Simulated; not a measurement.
**FeO: 5 runs along one coordinate**

System: FeO (2 atoms in the cell).
Method: Kohn-Sham DFT of a periodic cell, PBEsol, built-in PAW, spin-polarised.

The 5 runs differ only in the geometry, by a strain of the cell at fixed fractional positions. Against run 3, the strain is εxx = η and εyy = η. The structure derives from an entry of the Crystallography Open Database.

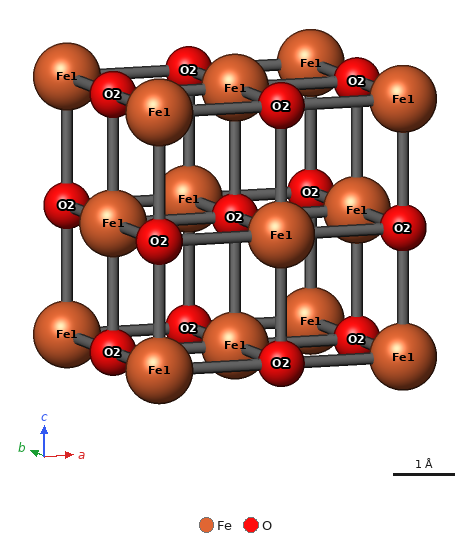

Figure 1. The structure of run 3 (ball-and-stick view of the cell 4 times as large as that of the calculation, set on its symmetry axes, seen slightly off an axis; atoms are numbered from 1 in the order of the input).

**Input of run 3**
```yaml
crystal:
  lattice:
    - [0.0, 2.1554, 2.1554]
    - [2.1554, 0.0, 2.1554]
    - [2.1554, 2.1554, 0.0]
  atoms:
    - { symbol: Fe, position: [0.0, 0.0, 0.0], spin: 3.0 }
    - { symbol: O, position: [0.5, 0.5, 0.5] }
hamiltonian:
  xc: pbesol
  pseudopotentials: { kind: paw }
magnetization:
  spin_polarized: true
kpoints:
  mp_grid: { grid: [9, 9, 9] }
scf:
  occupations: { method: fermi_dirac, width: 0.05 }
output:
  forces: true
  stress: true
  eigenvalues: true
```

Command:
```bash
dft run input.yaml --threads 2 --pin off --max-ram 5632MiB --backend cpu --events-out ev --progress --plain --runs-dir out
```

Run 4 differs from it as follows:
```diff
-    - [0.0, 2.1554, 2.1554]
-    - [2.1554, 0.0, 2.1554]
-    - [2.1554, 2.1554, 0.0]
+    - [0.0, 2.176954, 2.1554]
+    - [2.176954, 0.0, 2.1554]
+    - [2.176954, 2.176954, 0.0]
```

**Results, with one run withheld**

```tsv
run	strain parameter η (%)	free energy per atom, from the lowest run given (meV)	pressure (GPa)
1	−2.0000	0.00	−0.96
2	−1.0000	2.78	−4.98
3	0.0000	10.97	−8.55
4	1.0000	?	?
5	4.0000	85.95	−19.15
```

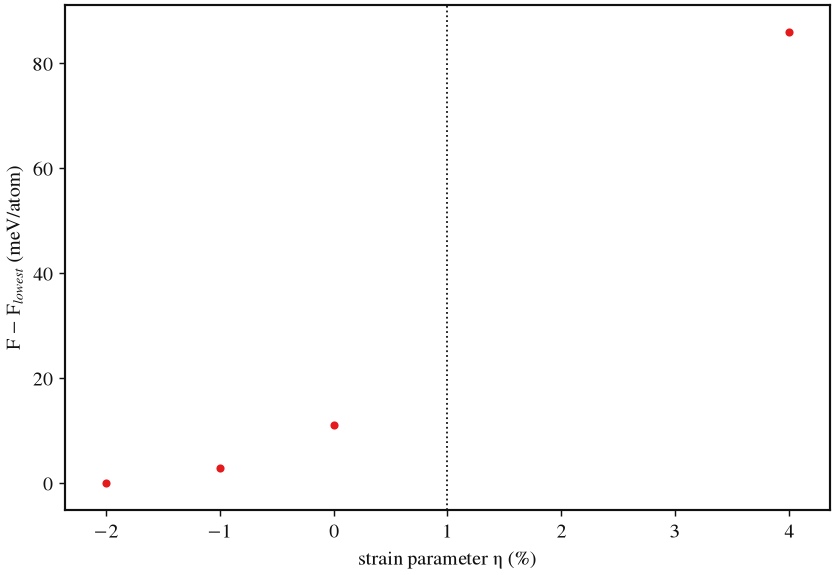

Figure 2. Free energy per atom of the runs given; the dotted line marks run 4.

What should run 4 give?

A quadratic polynomial in the coordinate, fitted to the 4 runs given, misses them by at most 0.32 meV per atom. With x = η − 0.2500, it reads F = 13.387 + 11.013 x + 2.2243 x² (meV per atom). At run 4 it gives 22.90 meV per atom, and the run itself gives 24.01. The fit has no minimum inside this range.

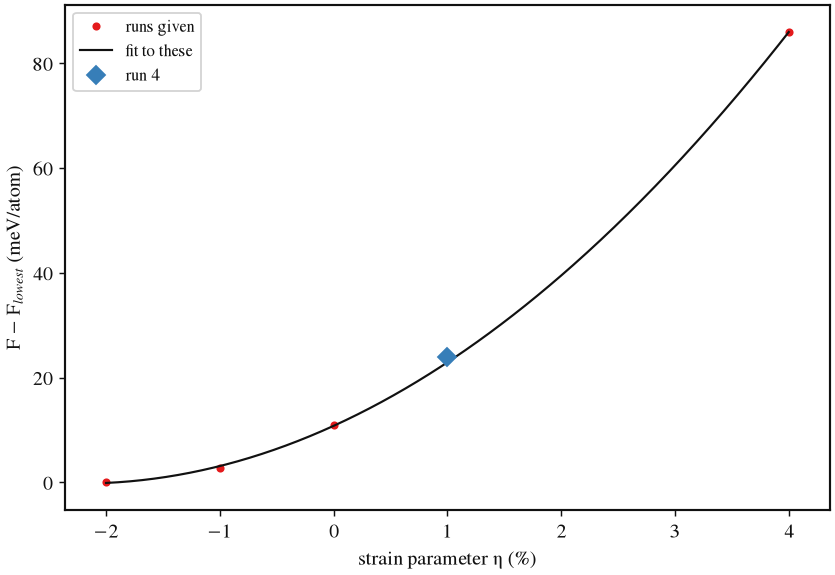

Figure 3. The fit and the withheld run.

**Output, shortened to warnings, some set-up lines, iterations and results (run 4)**
```
Basis set: ecut = 420 eV, 411 PW (Γ), exchange–correlation on 48×48×48 points (8 copies of the dense FFT grid, shifted against one another)
Symmetry: 16 space group operations
k-points: 75 of 729
Initial density: superposition of atomic densities (chi_scale 0.1, normalization cell, long waves kept (reshape's long-wave potential 0.00 eV rms))
[...]
SCF iter   1: F=—  HF=-5008.606397 eV  |F-HF|=—  |Δ(HF+E_count)|=         —  Δρ=1.37e-1 (↑1.37e-1 ↓7.01e-2)  dr2=3.73e0  dr2_m=1.16e0  M=3.731 μB ∫|m|=3.731 μB  β_m=0.30  …
SCF iter   2: F=—  HF=-5008.701172 eV  |F-HF|=—  |Δ(HF+E_count)|=   9.48e-2  Δρ=9.08e-2 (↑9.08e-2 ↓6.28e-2)  dr2=4.68e-1  dr2_m=1.01e0  M=3.995 μB ∫|m|=3.995 μB  β_m=0.50  …
SCF iter   3: F=—  HF=-5008.821400 eV  |F-HF|=—  |Δ(HF+E_count)|=   1.20e-1  Δρ=3.42e-2 (↑3.42e-2 ↓3.02e-2)  dr2=4.63e-1  dr2_m=8.41e-2  M=3.986 μB ∫|m|=3.989 μB  β_m=0.52  …
SCF iter   4: F=—  HF=-5008.791004 eV  |F-HF|=—  |Δ(HF+E_count)|=   3.04e-2  Δρ=7.14e-3 (↑7.14e-3 ↓5.32e-3)  dr2=7.66e-3  dr2_m=3.82e-3  M=4.003 μB ∫|m|=4.011 μB  β_m=0.51  …
SCF iter   5: F=—  HF=-5008.792603 eV  |F-HF|=—  |Δ(HF+E_count)|=         —  Δρ=4.11e-3 (↑4.11e-3 ↓2.21e-3)  dr2=1.94e-3  dr2_m=6.50e-4  M=4.003 μB ∫|m|=4.011 μB  β_m=0.51  …
SCF iter   6: F=—  HF=-5008.794186 eV  |F-HF|=—  |Δ(HF+E_count)|=   1.58e-3  Δρ=1.44e-3 (↑1.44e-3 ↓7.35e-4)  dr2=1.94e-4  dr2_m=1.11e-4  M=4.003 μB ∫|m|=4.012 μB  β_m=0.66  …
SCF iter   7: F=—  HF=-5008.795783 eV  |F-HF|=—  |Δ(HF+E_count)|=   1.60e-3  Δρ=1.20e-3 (↑1.20e-3 ↓1.18e-3)  dr2=6.66e-4  dr2_m=5.27e-6  M=4.003 μB ∫|m|=4.012 μB  β_m=0.66  …
SCF iter   8: F=—  HF=-5008.795825 eV  |F-HF|=—  |Δ(HF+E_count)|=   4.26e-5  Δρ=7.90e-4 (↑7.90e-4 ↓4.99e-4)  dr2=1.86e-4  dr2_m=9.13e-6  M=4.003 μB ∫|m|=4.013 μB  β_m=0.57  …
SCF iter   9: F=—  HF=-5008.795763 eV  |F-HF|=—  |Δ(HF+E_count)|=   6.26e-5  Δρ=1.61e-4 (↑1.61e-4 ↓8.33e-5)  dr2=3.21e-6  dr2_m=2.05e-6  M=4.003 μB ∫|m|=4.013 μB  β_m=0.60  …
SCF iter  10: F=—  HF=-5008.795765 eV  |F-HF|=—  |Δ(HF+E_count)|=   1.84e-6  Δρ=4.73e-5 (↑4.73e-5 ↓2.86e-5)  dr2=2.25e-7  dr2_m=2.30e-7  M=4.003 μB ∫|m|=4.013 μB  β_m=0.80  …
SCF iter  11: F=—  HF=-5008.795765 eV  |F-HF|=—  |Δ(HF+E_count)|=   2.01e-7  Δρ=5.89e-6 (↑5.89e-6 ↓1.84e-6)  dr2=2.64e-9  dr2_m=2.25e-9  M=4.003 μB ∫|m|=4.013 μB  β_m=0.85  …
SCF iter  12: F=-5008.795765 eV  HF=-5008.795765 eV  |F-HF|=2.73e-12  |Δ(HF+E_count)|=  2.33e-10  Δρ=4.23e-7 (↑4.23e-7 ↓3.24e-7)  dr2=1.70e-11  dr2_m=2.28e-11  M=4.003 μB …
SCF 1 converged in 12 iterations: F = -5008.795765 eV  dr2 = 1.70e-11
the search or the solves at the SCF's close seem to have found levels that the self-consistency loop had missed (the run counts 1). By its estimate they hold under 1e-12 electrons; where the run keeps them, the occupations were computed again with them
SCF converged after 12 iterations
Magnetization: 4.0027 μB (13.0013 up, 8.9987 down)
Absolute magnetization: 4.0128 μB (∫|ρ↑−ρ↓|, with the PAW one-centre terms)
Spin contamination: 0.0114 ħ² per cell (⟨S²⟩ above its minimum at these occupations)
Per-site moments (μB) at R_I (Å): [(3.442997818934135, 0.8891025000000001), (0.3205503386487593, 0.8891025000000001)]
Free energy (F): -5008.795765 eV
Harris-Foulkes:  -5008.795765 eV  (|F-HF|=2.73e-12)
Internal energy: -5008.785148 eV  (E = F + TS)
E sigma→0 (E₀):  -5008.790456 eV
Entropy (-TS):   -0.010617 eV (-5.308 meV/atom)
Fermi energy:    14.088424 eV
--- Per-component energies (eV) ---
  E_band       = -275.995518
  E_kinetic    = 513.460532
  E_local      = -2623.079179  (includes V_loc(G=0)·N_el)
  E_nonlocal   = 280.648328
  E_hartree    = 1065.880772
  E_xc         = -185.673340
  E_vxc        = -239.269271  (∫ρ·V_xc dr)
  E_paw        = -1491.939246  (= ΣΔE_a)
  E_vpaw       = -339.520993  (= ΣTr[D̂ρ^β])
  E_aug_tail   = 0.003481  (compensation charges beyond the density's cutoff)
  E_ewald      = -2568.300985
  E_core_change = 0.214490  (= ΣΔE_core)
  E_smearing   = -0.010617  (= −TS)
  E_closure    = 0.000000  (closes the sum)
  Σ components = -5008.795765   (vs F -5008.795765, Δ=0.00e0)
--- Forces (eV/Å), atoms counted from 1 ---
  atom   1  Fe     0.00000000    -0.00000000     0.00000000
  atom   2  O     -0.00000000     0.00000000    -0.00000000
  max |Σ_I F_I| component: 1.10e-29 eV/Å
--- Stress (GPa, compression-positive) ---
      -12.010414       0.000000       0.000000
        0.000000     -12.010414      -0.000000
        0.000000       0.000000     -11.158561
  P = ⅓ Tr σ = -11.7265 GPa (-117.265 kbar)
```

Time and hardware: 5 timed runs behind this (PBEsol single point; inputs of 2 atoms) took 1.6 to 3.2 s of wall time each (median 2.7 s), on 2 threads of Arm Neoverse V1. The hosts were shared, so the times are rough. The program was a development build.
